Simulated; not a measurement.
# Single-point calculation, with input and output: MoS₂

- system: MoS₂ (P6₃/mmc, 6 atoms in the cell)
- method: DFT LDA+U, scalar-relativistic, plane waves, PAW, Ueff = 1 eV on Mo atom 1 d; Ueff = 1 eV on Mo atom 2 d, spin-polarised

The structure derives from an entry of the Crystallography Open Database. It belongs to a series of runs on one base structure; here: from atoms, default search. Figures and captions count atoms from 1; the log counts them from 0 in places.

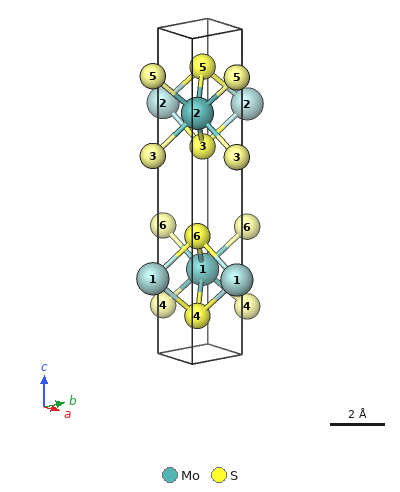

*The structure as given in the input (ball-and-stick view of the cell of the calculation, seen slightly off an axis; neighbours outside the cell are drawn fainter; atoms are numbered from 1 in the order of the input).*

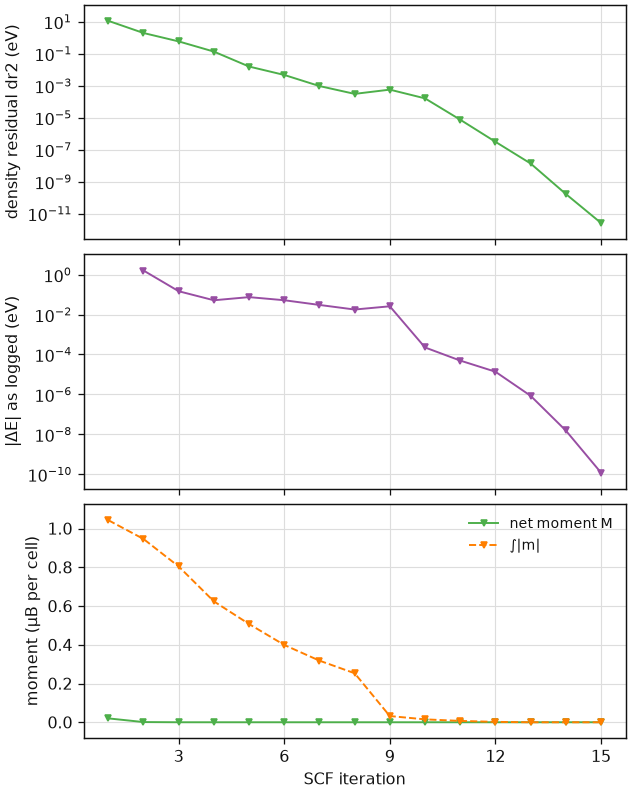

*Convergence of the self-consistent field: density residual dr2, size of the energy change and magnetic moment against the SCF iteration.*

The residual falls almost steadily, with no more than small rises. The net moment stays at 0.0 μB per cell, and ∫|m| falls to zero.

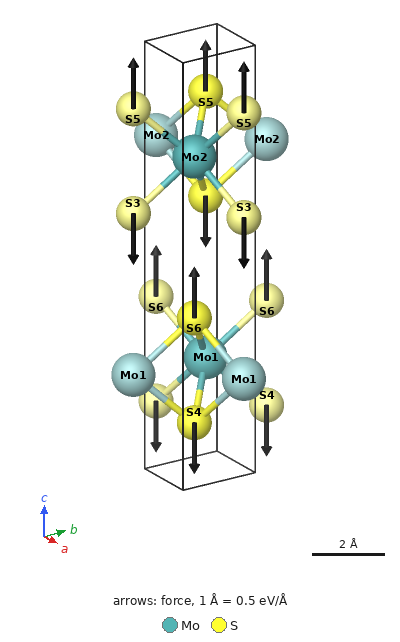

*Forces on the atoms as black arrows (ball-and-stick view of the cell of the calculation, seen slightly off an axis; neighbours outside the cell are drawn fainter; atoms are numbered from 1 in the order of the input).*

The largest act on all 4 S atoms (0.74 eV/Å). The geometry is not a stationary point of this energy.

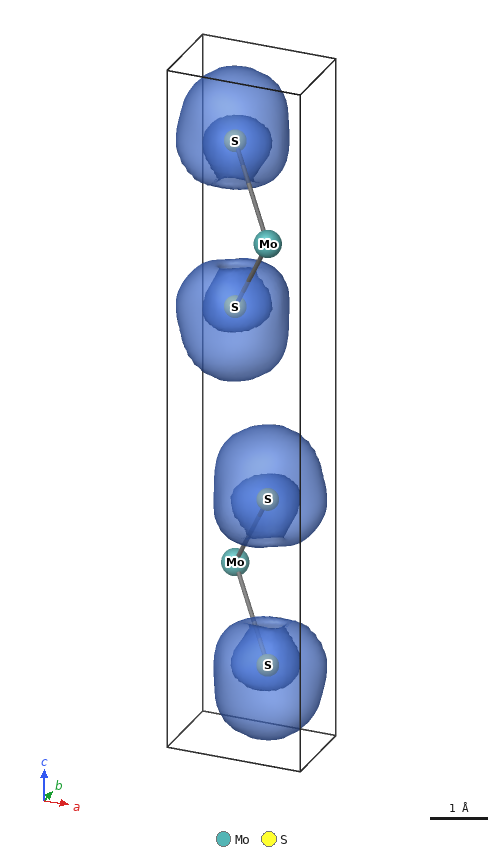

*Isosurface of the ELF at 0.75 (blue), seen slightly off an axis. Core shells and regions of very low density are left out. Sticks mark near contacts. The outline is the cell set on symmetry axes.*

Along the contacts the grid gives the following. Mo–S (2.37 Å): the ELF is about 0.45 at the midpoint. The plotted fields are those of the smooth pseudo-waves, so they aren't physical inside the PAW spheres.

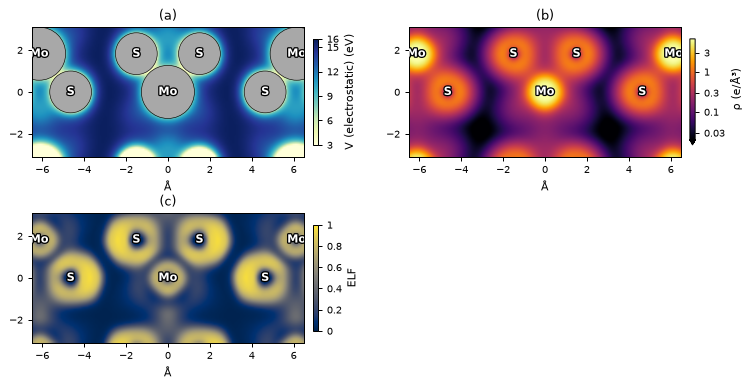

*(a) electrostatic potential (local pseudopotential plus Hartree) felt by an electron; (b) valence pseudo-density; (c) electron localisation function on the (110) plane of the conventional cell. Grey discs, where drawn, cover atomic cores.*

Atoms in the plane: Mo and S. Mo–S (2.37 Å): ρ at the midpoint is about 0.65 e/Å³; the ELF is about 0.45 at the midpoint. Away from the nuclei the density in this plane falls to 0.01 e/Å³ at its lowest. The strong features right at Mo lie inside the PAW spheres (semicore, d or f shells) and say nothing about bonding. Outside the cores the potential energy rises away from the atoms and is highest about 1.9 Å from the nearest atoms; outside the discs it spans about 12 eV, and its zero is arbitrary.

These pictures come from the run below.

The input:
```yaml
crystal:
  lattice:
    - [3.16100152, 0.0, 0.0]
    - [-1.58050076, 2.73750762, 0.0]
    - [0.0, 0.0, 12.2949997]
  atoms:
    - { symbol: Mo, position: [0.3333333333, 0.6666666667, 0.25], spin: 2.0 }
    - { symbol: Mo, position: [0.6666666667, 0.3333333333, 0.75], spin: 2.0 }
    - { symbol: S, position: [0.3333333333, 0.6666666667, 0.6275] }
    - { symbol: S, position: [0.6666666667, 0.3333333333, 0.1275] }
    - { symbol: S, position: [0.3333333333, 0.6666666667, 0.8725] }
    - { symbol: S, position: [0.6666666667, 0.3333333333, 0.3725] }
basis:
  ecutwfc: 420
  ecutrho_ratio: 4
kpoints:
  mp_grid: { grid: [7, 7, 2] }
hamiltonian:
  xc: lda
  hubbard:
    sites: [{ site: 0, l: d, u_eff: 1.0 }, { site: 1, l: d, u_eff: 1.0 }]
scf:
  occupations: { method: gaussian, width: 0.05 }
output:
  forces: true
  stress: true
  eigenvalues: true
  populations: true
  hubbard: { sites: [{ site: 0, l: d }, { site: 1, l: d }] }
  write_density: true
  write_potential: true
  elf: true
  volumetric_format: npy
magnetization:
  spin_polarized: true
```

Command:
```bash
dft run input.yaml --threads 4 --pin off --max-ram 6144MiB --backend cpu --events-out ev --progress --plain --runs-dir out
```

What the program printed:
```
Mo: projections on atomic orbitals take those of the free atom [Ar 3d10] 4s2 4p6 4d5 5s1, of charge +0.00 (hamiltonian.pseudopotentials.projection_atoms); the dataset's partial waves leave at most 6.0e-6 of an orbital's norm unspanned inside its sphere
S: projections on atomic orbitals take those of the free atom [Ne] 3s2 3p4, of charge +0.00 (hamiltonian.pseudopotentials.projection_atoms); the dataset's partial waves leave at most 1.6e-7 of an orbital's norm unspanned inside its sphere
Engine: dft, aarch64-unknown-linux-gnu
Pseudopotentials: kind: paw
Pseudopotential: Mo, paw, valence charge 14, recommended cutoff 420 eV (normal), Mo.paw
Pseudopotential: S, paw, valence charge 6, recommended cutoff 420 eV (normal), S.paw
Functional definition: SPW92
  exchange = slater_x
  correlation = pw_c
Crystal: 6 atoms, lattice volume = 106.392 Å³
Basis set: ecut = 420 eV, 2057 PW (Γ)
Bands: 34, of which v1, the nominal top of the filled ones, is band 26 counted from 1 (25 counted from 0)
Symmetry: 24 space group operations
Space group: P63/mmc (ITA 194), of the structure as read, at distance tolerance 4.7e-5 Å
Magnetic group: BNS 194.263 (UNI 1493), of the structure as read, at distance tolerance 4.7e-5 Å
k-points: 16 of 98
Non-local potential: Mo, projectors of the file, l = 0: 3, l = 1: 2, l = 2: 2, l = 3: 1
Non-local potential: S, projectors of the file, l = 0: 2, l = 1: 2, l = 2: 2
PAW form: soft (Blöchl's): semilocal exchange-correlation on the pseudo side does not see the compensation charge
PAW frozen core: Mo, regenerated for the run's functional, and the local potential with it (the file was generated under x = pbe(κ = 0.804, μ = 0.2195149727645171), c = pbe(β = 0.06672455060314922))
PAW frozen core: S, regenerated for the run's functional, and the local potential with it (the file was generated under x = pbe(κ = 0.804, μ = 0.2195149727645171), c = pbe(β = 0.06672455060314922))
PAW one-centre angular grid: Mo, 590 points (default); XC on 64 Gauss nodes
PAW one-centre angular grid: S, 110 points (default); XC on 64 Gauss nodes
Initial density: superposition of atomic densities (chi_scale 0.1, normalization cell)
Starting moments: Σ|m| = 4 μB on 2 of 6 sites
Initial wavefunctions: pseudopotential atomic-orbital guess
Functional: x = slater, c = lda
SCF iter   1: F=—  HF=-13168.729887 eV  |F-HF|=—  |Δ(HF+E_count)|=         —  Δρ=8.89e-2 (↑8.89e-2 ↓4.13e-2)  dr2=1.13e1  dr2_m=2.87e0  M=0.020 μB ∫|m|=1.043 μB  β_m=0.30  ethr=3.10e-3  ⟨swp⟩=7.0  Hψ=4875  notcnv=0
preconditioner: auto → Resta (q_TF=auto, 2.421 Å⁻¹)  ε∞=6.6  [insulator: Δε(μ)=0.387 eV  Ē_g=9.140 eV  σ=0.050 eV  W_gap=0.84  n_scr=26 (ndim 8)  ℏωp=21.6 eV  f_vac=0.004  D(μ)=0.44/eV (n_scr^D=2)  ε∞_Penn≈6.6]
spin=Collinear: Resta preconditioning applied to the charge; magnetization (m = ρ↑ − ρ↓) channel mixes plain (no charge-response kernel on spin).
SCF iter   2: F=—  HF=-13167.105600 eV  |F-HF|=—  |Δ(HF+E_count)|=    1.62e0  Δρ=5.18e-2 (↑5.18e-2 ↓3.42e-2)  dr2=1.96e0  dr2_m=1.45e0  M=0.001 μB ∫|m|=0.946 μB  β_m=0.30  ethr=3.10e-3  ⟨swp⟩=3.2  Hψ=2296  notcnv=0  defer=88
SCF iter   3: F=—  HF=-13166.957352 eV  |F-HF|=—  |Δ(HF+E_count)|=   1.48e-1  Δρ=3.04e-2 (↑2.87e-2 ↓3.04e-2)  dr2=5.85e-1  dr2_m=7.57e-1  M=0.000 μB ∫|m|=0.804 μB  β_m=0.30  ethr=3.10e-3  ⟨swp⟩=2.2  Hψ=1687  notcnv=0  defer=88
SCF iter   4: F=—  HF=-13167.009507 eV  |F-HF|=—  |Δ(HF+E_count)|=   5.22e-2  Δρ=2.39e-2 (↑2.39e-2 ↓1.81e-2)  dr2=1.35e-1  dr2_m=4.19e-1  M=0.000 μB ∫|m|=0.624 μB  β_m=0.30  ethr=1.12e-3  ⟨swp⟩=2.4  Hψ=1771  notcnv=0  defer=86
SCF iter   5: F=—  HF=-13167.084538 eV  |F-HF|=—  |Δ(HF+E_count)|=   7.50e-2  Δρ=1.62e-2 (↑1.46e-2 ↓1.62e-2)  dr2=1.57e-2  dr2_m=2.29e-1  M=0.000 μB ∫|m|=0.507 μB  β_m=0.30  ethr=2.60e-4  ⟨swp⟩=2.4  Hψ=1626  notcnv=0  defer=86
SCF iter   6: F=—  HF=-13167.136947 eV  |F-HF|=—  |Δ(HF+E_count)|=   5.24e-2  Δρ=1.22e-2 (↑1.22e-2 ↓1.09e-2)  dr2=4.68e-3  dr2_m=1.29e-1  M=0.000 μB ∫|m|=0.399 μB  β_m=0.30  ethr=3.03e-5  ⟨swp⟩=2.2  Hψ=1703  notcnv=0  defer=86
SCF iter   7: F=—  HF=-13167.167360 eV  |F-HF|=—  |Δ(HF+E_count)|=   3.04e-2  Δρ=8.82e-3 (↑8.48e-3 ↓8.82e-3)  dr2=9.48e-4  dr2_m=7.28e-2  M=0.000 μB ∫|m|=0.318 μB  β_m=0.30  ethr=8.99e-6  ⟨swp⟩=1.5  Hψ=1296  notcnv=0  defer=86
Mixer restart at iter 7: flushing history
spin-set hold released at iteration 7 (site moments contracting): the magnetisation degrees of freedom join the quasi-Newton model from the next iteration; the mixer history was flushed
SCF iter   8: F=—  HF=-13167.185304 eV  |F-HF|=—  |Δ(HF+E_count)|=   1.79e-2  Δρ=6.59e-3 (↑6.50e-3 ↓6.59e-3)  dr2=3.07e-4  dr2_m=4.17e-2  M=0.000 μB ∫|m|=0.253 μB  β_m=0.65  ethr=1.82e-6  ⟨swp⟩=2.0  Hψ=1506  notcnv=0  defer=86
SCF iter   9: F=—  HF=-13167.211336 eV  |F-HF|=—  |Δ(HF+E_count)|=   2.60e-2  Δρ=7.62e-4 (↑4.22e-4 ↓7.62e-4)  dr2=5.65e-4  dr2_m=3.16e-4  M=0.000 μB ∫|m|=0.032 μB  β_m=0.71  ethr=5.90e-7  ⟨swp⟩=3.0  Hψ=2382  notcnv=0  defer=86
SCF iter  10: F=—  HF=-13167.211561 eV  |F-HF|=—  |Δ(HF+E_count)|=   2.25e-4  Δρ=3.80e-4 (↑3.80e-4 ↓2.05e-4)  dr2=1.61e-4  dr2_m=7.37e-5  M=0.000 μB ∫|m|=0.015 μB  β_m=0.79  ethr=5.90e-7  ⟨swp⟩=2.1  Hψ=1777  notcnv=0  defer=84
SCF iter  11: F=—  HF=-13167.211611 eV  |F-HF|=—  |Δ(HF+E_count)|=   4.95e-5  Δρ=1.40e-4 (↑1.40e-4 ↓9.39e-5)  dr2=7.49e-6  dr2_m=1.29e-5  M=0.000 μB ∫|m|=0.007 μB  β_m=0.89  ethr=3.09e-7  ⟨swp⟩=1.5  Hψ=1215  notcnv=0  defer=84
SCF iter  12: F=—  HF=-13167.211624 eV  |F-HF|=—  |Δ(HF+E_count)|=   1.37e-5  Δρ=3.22e-5 (↑3.22e-5 ↓2.30e-5)  dr2=3.12e-7  dr2_m=7.25e-7  M=0.000 μB ∫|m|=0.002 μB  β_m=0.95  ethr=1.44e-8  ⟨swp⟩=2.3  Hψ=1719  notcnv=0  defer=84
iter 13 did not close the SCF: its close was put off for a magnetic moment that had not settled (scf_convergence_deferred on its scf_iter line)
SCF iter  13: F=-13167.211625 eV  HF=-13167.211625 eV  |F-HF|=4.69e-9  |Δ(HF+E_count)|=   8.51e-7  Δρ=4.62e-6 (↑4.62e-6 ↓3.08e-6)  dr2=1.37e-8  dr2_m=1.31e-8  M=0.000 μB ∫|m|=0.000 μB  β_m=0.97  ethr=1.92e-10  ⟨swp⟩=14.9  Hψ=7920  notcnv=0
iter 14 did not close the SCF: its close was put off for a magnetic moment that had not settled (scf_convergence_deferred on its scf_iter line)
SCF iter  14: F=-13167.211625 eV  HF=-13167.211625 eV  |F-HF|=8.55e-11  |Δ(HF+E_count)|=   1.55e-8  Δρ=3.26e-7 (↑3.26e-7 ↓2.48e-7)  dr2=1.71e-10  dr2_m=5.99e-11  M=0.000 μB ∫|m|=0.000 μB  β_m=0.99  ethr=2.64e-11  ⟨swp⟩=5.2  Hψ=5904  notcnv=0
SCF iter  15: F=-13167.211625 eV  HF=-13167.211625 eV  |F-HF|=1.82e-12  |Δ(HF+E_count)|=  1.20e-10  Δρ=2.56e-8 (↑2.32e-8 ↓2.56e-8)  dr2=2.64e-12  dr2_m=2.90e-13  M=0.000 μB ∫|m|=0.000 μB  ethr=1.00e-12  ⟨swp⟩=4.8  Hψ=4910  notcnv=0
SCF 1 converged in 15 iterations: F = -13167.211625 eV  dr2 = 2.64e-12
  greatest PAW one-centre occupation: 0.999 electrons in one spin orbital (limit 2), on the Mo atom at site 1 (counted from 0), in its partial waves of l = 0
WARN: the starting moments were not kept: the SCF closed with an absolute magnetisation of 3.6e-7 μB, where they sum to 4 μB in size (2 sites). That is at most 0.1 of that sum. Measured as dr2_m measures the in/out step, that magnetisation stands 1.3e-14 eV from none, at or under the dr2_threshold of 1.0e-7 eV: it is no larger than a step whose dr2_m would equal this threshold. The system may hold no moment; this SCF shows only that its start led to no more than that. To try another start: raise the starting moments (crystal.atoms[].spin, magnetization.per_species, magnetization.initial_magnetization, or on a non-collinear deck that types none of these the spinor_matrix: blocks that start its atoms; where the total moment is fixed, keep their sum and leave initial_magnetization as it is; typed ones take the place of any that the run laid by itself, positive ones on a crystal's lanthanoids without a Hubbard term where scf.initial_density.shell_occupations: [] is typed) or, if the notice of its spin-set hold's release reads "site moments contracting" or "site moments show no strong build", lengthen the hold (scf.mixing.spin_hold: { on: { confirm: 4 } }). Each may lead to a state that holds a moment. A second SCF, from the converged charge density, with the starting moments and any scf.initial_density.shell_occupations laid on it anew, would have followed, and was not run: the deck does not ask for one (magnetization.retry_lost_moments is false, the default). To let it run, set magnetization.retry_lost_moments: true and run the deck again, where that key's refused combinations let it; where memory then withholds it, that run's warning says so.
SCF converged after 15 iterations
Magnetization: 0.0000 μB (26.0000 up, 26.0000 down)
Absolute magnetization: 0.0000 μB (∫|ρ↑−ρ↓|, with the PAW one-centre terms)
Spin contamination: 0.0000 ħ² per cell (⟨S²⟩ above its minimum at these occupations)
Per-site moments (μB) at R_I (Å): [(5.0122550593131394e-8, 0.9760741621119455), (5.0122550552029484e-8, 0.9760741621119459), (-2.2728535255351613e-8, 0.9760741621119459), (-2.27285352593876e-8, 0.9760741621119455), (-2.272853528351469e-8, 0.9760741621119459), (-2.272853525335481e-8, 0.9760741621119455)]
Free energy (F): -13167.211625 eV
Harris-Foulkes:  -13167.211625 eV  (|F-HF|=1.82e-12)
Internal energy: -13167.211625 eV  (E = F + TS)
E sigma→0 (E₀):  -13167.211625 eV
Fermi energy:    11.366194 eV
--- Per-component energies (eV) ---
  E_band       = -322.239678
  E_kinetic    = 1320.594881
  E_local      = -4096.241070  (includes V_loc(G=0)·N_el)
  E_nonlocal   = 413.014801
  E_hartree    = 1585.441045
  E_xc         = -753.976891
  E_vxc        = -813.586657  (∫ρ·V_xc dr)
  E_hubbard    = 2.477716  (on-site DFT+U / exact-exchange correction)
  E_vhub       = -0.278507  (the Hubbard potential's part of the band-sum identity)
  E_paw        = -8453.969267  (= ΣΔE_a)
  E_vpaw       = -316.625170  (= ΣTr[D̂ρ^β])
  E_aug_tail   = 0.000033  (compensation charges beyond the density's cutoff)
  E_ewald      = -3186.111296
  E_core_change = 1.558423  (= ΣΔE_core)
  E_smearing   = -0.000000  (= −TS)
  E_closure    = 0.000000  (closes the sum)
  Σ components = -13167.211625   (vs F -13167.211625, Δ=0.00e0)
--- Forces (eV/Å), atoms counted from 1 ---
  atom   1  Mo     0.00000000    -0.00000000     0.00000000
  atom   2  Mo     0.00000000     0.00000000     0.00000000
  atom   3  S      0.00000000     0.00000000    -0.74278328
  atom   4  S      0.00000000    -0.00000000    -0.74278328
  atom   5  S      0.00000000     0.00000000     0.74278328
  atom   6  S     -0.00000000    -0.00000000     0.74278328
  max |Σ_I F_I| component: 4.39e-17 eV/Å
--- Stress (GPa, compression-positive) ---
       -1.280831       0.000000       0.000000
        0.000000      -1.280831       0.000000
        0.000000       0.000000       5.605968
  P = ⅓ Tr σ = 1.0148 GPa (10.148 kbar)
--- Band table (eV; the first three rows and the last of 32) ---
  k-point 0 ↑: bands = ["-50.5802", "-50.5801", "-24.8157", "-24.8157", "-24.5922", "-24.5922", "-24.5922", "-24.5922", "-4.3439", "-4.1319", "-2.8852", "-2.5022", "3.7038", "4.6303", "7.1003", "7.1003", "7.1095", "7.1095", "7.4177", "8.3448", "8.3448", "8.3808", "8.3808", "9.6394", "9.7028", "10.9008", "12.9108", "12.9108", "12.9253", "12.9253", "13.2351", "13.2351", "13.3848", "13.3848"]
  k-point 1 ↑: bands = ["-50.5801", "-50.5801", "-24.8157", "-24.8157", "-24.5922", "-24.5922", "-24.5922", "-24.5922", "-4.2491", "-4.2491", "-2.6852", "-2.6852", "4.1083", "4.1083", "7.1048", "7.1048", "7.1048", "7.1048", "8.2779", "8.2779", "8.3627", "8.3627", "8.3627", "8.3627", "10.6136", "10.6136", "12.9146", "12.9146", "12.9146", "12.9146", "13.3129", "13.3129", "13.3129", "13.3129"]
  k-point 2 ↑: bands = ["-50.5720", "-50.5719", "-24.7994", "-24.7993", "-24.6738", "-24.6738", "-24.6106", "-24.6106", "-4.0314", "-3.8234", "-2.7577", "-2.4107", "4.0290", "4.9285", "6.5292", "6.5663", "6.7389", "7.4246", "7.4455", "7.4998", "7.9012", "7.9464", "8.6933", "9.6611", "9.7846", "10.2687", "12.5494", "12.6636", "12.8614", "12.8716", "13.0301", "13.0609", "13.3919", "13.4826"]
  k-point 15 ↓: bands = ["-50.5333", "-50.5333", "-24.9356", "-24.9356", "-24.8148", "-24.8148", "-24.7210", "-24.7210", "-2.0990", "-2.0990", "-1.9036", "-1.9036", "4.5282", "4.5282", "4.8836", "4.8836", "6.1720", "6.1720", "6.4590", "6.4590", "7.1384", "7.1384", "8.2463", "8.2463", "9.6933", "9.6933", "11.8867", "11.8867", "13.1817", "13.1817", "13.5922", "13.5922", "15.0426", "15.0426"]
Occupation matrices written to [file]
--- Löwdin populations: 6 sites ---
  site symbol       q [e]    m [muB]
     0     Mo     13.7342     0.0000
     1     Mo     13.7342     0.0000
     2      S      6.0283    -0.0000
     3      S      6.0283    -0.0000
     4      S      6.0283    -0.0000
     5      S      6.0283    -0.0000
  spilling = 0.008048 (of n_electrons = 52.000000)
--- Occupation matrices: 2 shells (run DFT+U table (all-electron-ortho-atomic); ε = 3.43e-5) ---
  Mo0 d_4D: site group D3h (-6m2)
  Mo0 d_4D up     Tr n = 2.6170  λ = 0.479 0.479 0.535 0.535 0.589  [2× xz 0.50 E''(1.00) | 2× x2-y2 0.50 E'(1.00) | z2 1.00 A1'(1.00)]
  Mo0 d_4D dn     Tr n = 2.6170  λ = 0.479 0.479 0.535 0.535 0.589  [2× xz 0.50 E''(1.00) | 2× x2-y2 0.50 E'(1.00) | z2 1.00 A1'(1.00)]
  Mo1 d_4D: site group D3h (-6m2)
  Mo1 d_4D up     Tr n = 2.6170  λ = 0.479 0.479 0.535 0.535 0.589  [2× xz 0.50 E''(1.00) | 2× x2-y2 0.50 E'(1.00) | z2 1.00 A1'(1.00)]
  Mo1 d_4D dn     Tr n = 2.6170  λ = 0.479 0.479 0.535 0.535 0.589  [2× xz 0.50 E''(1.00) | 2× x2-y2 0.50 E'(1.00) | z2 1.00 A1'(1.00)]
  Tr n, λ and their labels are of the run-group-symmetrised matrices; stabiliser: 48 of 48 elements of G0×{1,Θ} (closed), max defect 9.9e-8 at τ = 7.3e-6
```

Key numbers:

```json
{"quantity": "outcome", "value": "converged"}
{"quantity": "space group (tolerance 0.01 Å)", "value": "P6₃/mmc (194)"}
{"quantity": "electrons treated", "value": "52"}
{"quantity": "free energy", "value": "−13167.2116 eV"}
{"quantity": "Fermi energy", "value": "11.366 eV"}
{"quantity": "gap on the k-point mesh", "value": "0.94 eV"}
{"quantity": "net moment of the cell", "value": "0.00 μB"}
{"quantity": "integrated absolute moment", "value": "0.00 μB"}
{"quantity": "pressure", "value": "1.01 GPa"}
{"quantity": "largest force (length of the vector)", "value": "0.743 eV/Å"}
{"quantity": "hardware", "value": "4 threads of Arm Neoverse N1, 24 GiB of memory available, shared host"}
{"quantity": "wall time", "value": "7.2 s (CPU time 26 s)"}
{"quantity": "peak memory", "value": "0.49 GiB"}
```

Remarks:

Warnings of the run: starting moments were lost or changed.
